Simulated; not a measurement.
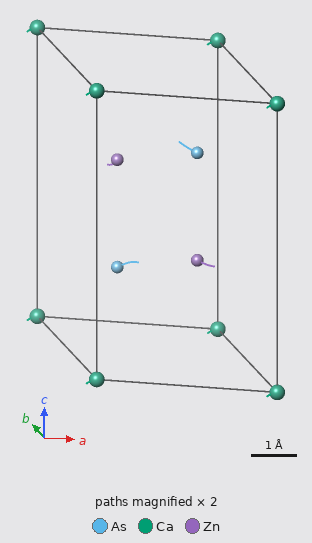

Molecular dynamics of a 5-atom cell of CaZn2As2 (set up in P-3m1), 40 fs long. Lines trace each atom's path, in the colour of its element; spheres stand at the starting positions. The excursions are magnified 2 times. Seen from a free direction in the simulation cell.

These are results of an electronic-structure code, DFT, PAW plane waves, PBE, not measurements. Run with plane-wave cutoff 420 eV; k-point mesh 4 × 4 × 2; cold smearing 0.0763 eV; constant energy (NVE); velocities drawn for 2000 K; time step 1 fs.

Describe the motion.

Answer. In the second half of the run the atoms are, in the root-mean-square, this far from where they began (common drift taken out): Zn 0.25 Å, As 0.21 Å, Ca 0.11 Å. The run lasts only 40 fs, too short to tell vibration from diffusion. The mean temperature in the second half is 1338 K (standard deviation 161 K). The potential energy still changes at the end, so equilibrium isn't shown. The potential energy in the second half lies on average 68.4 meV per atom above the first frame. The total energy stays between 0 and 0.022 meV per atom of its start. A straight-line fit has a slope that amounts to +0.027 meV per atom over 40 fs (under 0.1 % of the mean kinetic energy), and the ripple about it is under 0.1 % of the kinetic energy's fluctuation. With a drift under 2 % and a ripple under 7 %, the integration is accurate.

Cost: 77 s on 2 threads of Intel(R) Xeon(R) 6975P-C (Granite Rapids), with other jobs on the host, peak memory 0.44 GiB.
